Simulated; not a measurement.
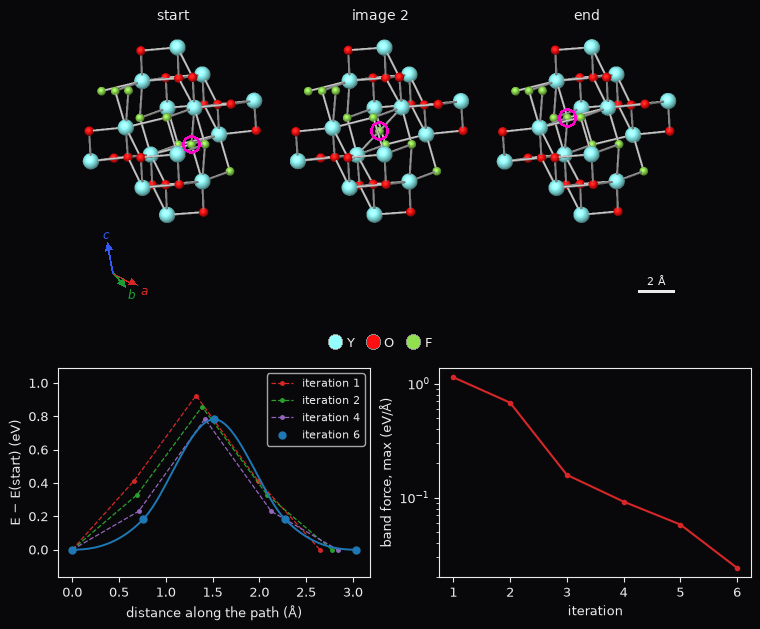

A nudged-elastic-band calculation for a defect cell of composition Y8O8F7 with an F vacancy (23 atoms in the cell). Images are numbered from 0 (start) to 4 (end). The plot follows the band through its iterations. Style: ball-and-stick. Shown: the atoms within 5.0 Å of the middle of the path, from a free direction. The moving atom is ringed, with any periodic copies. Bonds to atoms that aren't drawn are left out.

Level of theory: DFT PBE, scalar-relativistic, plane waves, PAW. Run with plane-wave cutoff 420 eV; k-point mesh 4 × 4 × 4; Gaussian smearing 0.05 eV; 3 movable images; climbing image; force threshold 0.05 eV/Å; iteration limit 60.

Q: Did the band converge, and can the barrier be trusted?

A: The run is converged, with reservations. The band converged in 6 iterations. The largest component of the band force went from 1.1 to 0.024 eV/Å. The climbing image converged on the top of the path. Its curvatures weren't checked. The first iteration put the highest image at 0.93 eV. The barrier is about 0.78 eV in both directions, with image 2 at the top; the ends have the same energy.

Limits of the set-up: the cell has an odd number of electrons but was run without spin polarisation; the periodic images lie only 7.7 Å apart, so the values are limited by the cell's size.

Cost: 24 min on 4 threads of Arm Neoverse V2, with other jobs on the host, peak memory 4 GiB.
